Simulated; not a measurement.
# Calculations on BaS and related structures

**1. Relaxation**

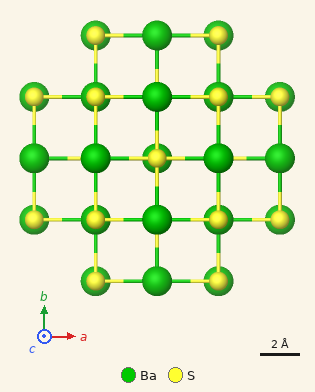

This is the input geometry for a relaxation of solid BaS (set up in Fm-3m). The picture is a ball-and-stick view of the conventional cell (4 times the calculation's cell), seen along the c axis. Lengths and directions refer to the drawn axes.

Computed with an electronic-structure code, DFT PBE, scalar-relativistic, plane waves, PAW.

Input
```yaml
crystal:
  lattice:
    - [0.0, 3.19375, 3.19375]
    - [3.19375, 0.0, 3.19375]
    - [3.19375, 3.19375, 0.0]
  atoms:
    - { symbol: Ba, position: [0.0, 0.0, 0.0] }
    - { symbol: S, position: [0.5, 0.5, 0.5] }
basis:
  ecutwfc: 420
kpoints:
  mp_grid: { grid: [8, 8, 8] }
hamiltonian:
  xc: pbe
scf:
  occupations: { method: gaussian, width: 0.02 }
output:
  forces: true
  stress: true
  eigenvalues: true
  write_density: true
  write_potential: true
  elf: true
  volumetric_format: npy
relax:
  adjacent_minimum: "off"
  f_tol: 0.005
  max_steps: 80
  cell: { stress_tol: 0.05 }
```

Command:
```bash
dft run input.yaml --threads 4 --pin off --max-ram 9216MiB --backend cpu --events-out ev --progress --plain --runs-dir out
```

**What does the optimiser find from here?**

The energy falls by 1.6 meV per atom in 2 accepted moves (3 points after the start). All forces vanish by symmetry, so only the cell relaxes. The pressure goes from 0.83 to −0.01 GPa. At 1 point the geometry stayed and the basis and grid were re-selected for the new cell (energy shift of less than 0.05 meV per atom at most each time). No atom moves by more than 0.005 Å relative to the cell. Cell: a = b = c 6.388 → 6.429 Å (+0.6 %). Volume +2.0 %. Near-neighbour distances that change, for instance: Ba1–S2 3.194 → 3.214 Å. The space group stays Fm-3m (No. 225).

**2. Relaxation**

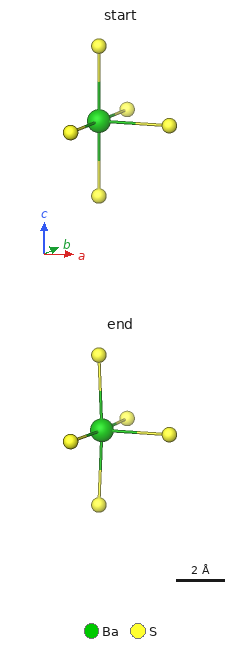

The structure of a defect cell of composition Ba₈S₇ (cell charge +2) before (top) and after (bottom) a relaxation, at one scale.

The picture is a ball-and-stick view of the atoms within 4.2 Å of the atom that moves most (axes of the conventional cell (4 times the calculation's cell)), seen slightly off an axis. Lengths and directions refer to the drawn axes.

Case: S vacancy, atoms relaxed.

These are results of DFT PBE, scalar-relativistic, plane waves, PAW, not measurements. (plane-wave cutoff 420 eV; k-point mesh 4 × 4 × 4; occupations gaussian; smearing width 0.05 eV; no spin polarisation; atoms relaxed in a fixed cell; force threshold 0.02 eV/Å; at most 50 steps)

Question: What changed between the two?

Answer: The largest moves, 0.14 Å, are those of Ba atoms. S stays in place. The cell doesn't change. Among the contacts that change: Ba–S 3.214 → 3.076 Å. Among the angles between lasting bonds that change: S–Ba–S 180.0° → 175.1°, S–Ba–S 90.0° → 92.5°. The energy falls by 0.427 eV per cell of the calculation in 2 accepted moves (3 points after the start). Largest force component: 0.98 eV/Å at the start, 0.0091 eV/Å at the end. 1 step only repeated the SCF at the same geometry.

Limits of the set-up: the cell is charged, on a uniform background, and energies carry no finite-size correction.

**3. Vacancy jump**

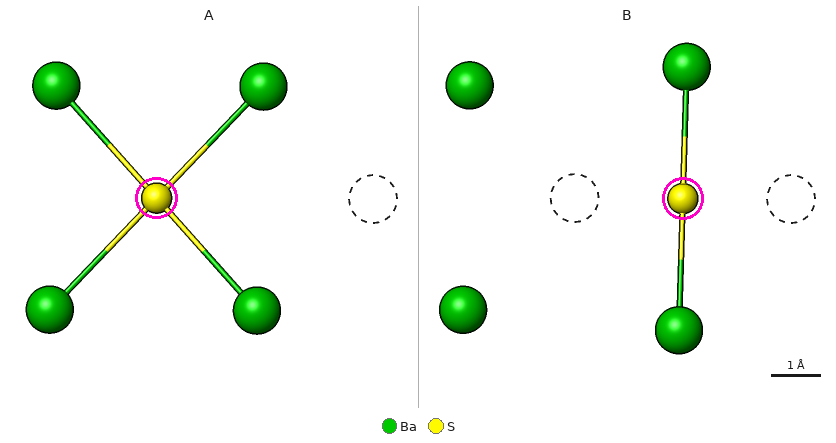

A vacancy jump of sulfur in BaS (Fm-3m phase), in a cell of charge +2 (on a uniform background) with 15 atoms, whose images lie 9.1 Å apart. One frame is the relaxed vacancy; in the other the neighbouring S atom (ringed) was set half-way along its jump of 4.55 Å and all atoms were relaxed in the symmetry of that start. Dashed circles mark empty sites. A ball-and-stick model of the slice 3.8 Å thick through the jump, out to 5.1 Å from its middle, seen across the jump.

Theory: DFT PBE, scalar-relativistic, plane waves, PAW. Set-up: plane-wave cutoff 420 eV; k-point mesh 4 × 4 × 4; occupations gaussian; smearing width 0.05 eV; no spin polarisation; atoms relaxed in a fixed cell; force threshold 0.02 eV/Å.

Which frame is the half-way one, and how far apart are the two in energy?

Frame B is the half-way start after relaxation. It lies 1.25 eV above the relaxed vacancy. The atom stays half-way, on the straight line. The symmetry of the start was kept and can hold it there, so for a path with one hump at the middle this is the barrier or an upper bound to it. There it has 2 Ba as nearest neighbours, the closest at 2.79 Å. The gap on the mesh is 1.51 eV with the relaxed vacancy and 1.85 eV half-way.

Limits of the set-up: the cell is charged, on a uniform background, and energies carry no finite-size correction.

Of two of the runs behind this (PBE relaxation; inputs of 15 atoms), the shorter took 38 s of wall time and the longer 2.1 min, on 4 threads of Intel Xeon Platinum 8259CL (Skylake/Cascade Lake). The hosts were shared, and the program was a development build.
